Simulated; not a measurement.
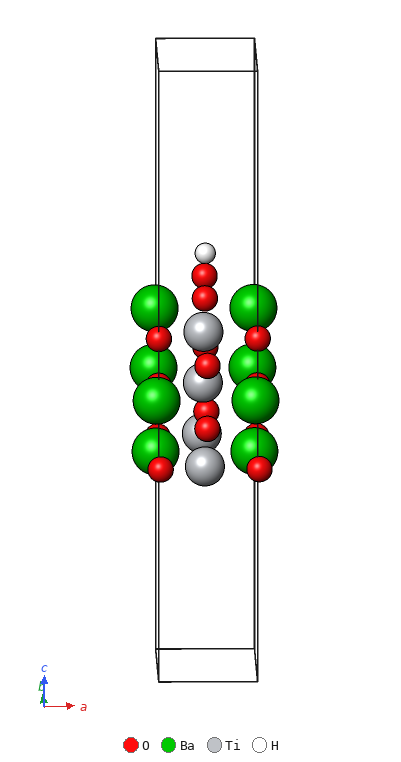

Drawn in the spheres-only manner and seen from the side at a slight tilt. The simulation cell is outlined; an atom on or near a face, edge or corner is repeated at each equivalent position.

Ba3Ti3HO9, a = 4.11 Å, b = 5.71 Å, c = 26.12 Å, α = 90.00°, β = 90.00°, γ = 90.36°.

Theory: DFT PBE, scalar-relativistic, plane waves, PAW. Numerical settings: plane waves to 420 eV, 7×5×1 k-points, Gaussian smearing of 0.05 eV, collinear spins. The state is ferromagnetic, in a cell of 16 atoms.

How large a gap does the method give, if there is one?

A semiconductor at this level, with a gap of 0.28 eV on the k-mesh (the true edges may lie between mesh points, so the gap can be somewhat smaller).

The cell started as a structure based on an entry of the Crystallography Open Database, from which, or from its relaxed cell, a slab was cut and an adsorbate added. The atoms were relaxed in a fixed cell with the program, DFT PBE, scalar-relativistic, plane waves, PAW, but for eight held in place.

Some atoms or directions were held in place while the rest relaxed, and force components of up to 4.1 eV/Å remain, and its magnetic state may change on relaxation.

The PBE relaxation behind this (16 atoms in its input) took 40 min (wall time) on 2 threads of Arm Neoverse V2, with a peak memory of 1.8 GiB. Command: `dft run input.yaml --threads 2 --pin off --max-ram 5120MiB --backend cpu --events-out ev --progress --plain --runs-dir out`. The host was shared with other jobs. The program was a development build.
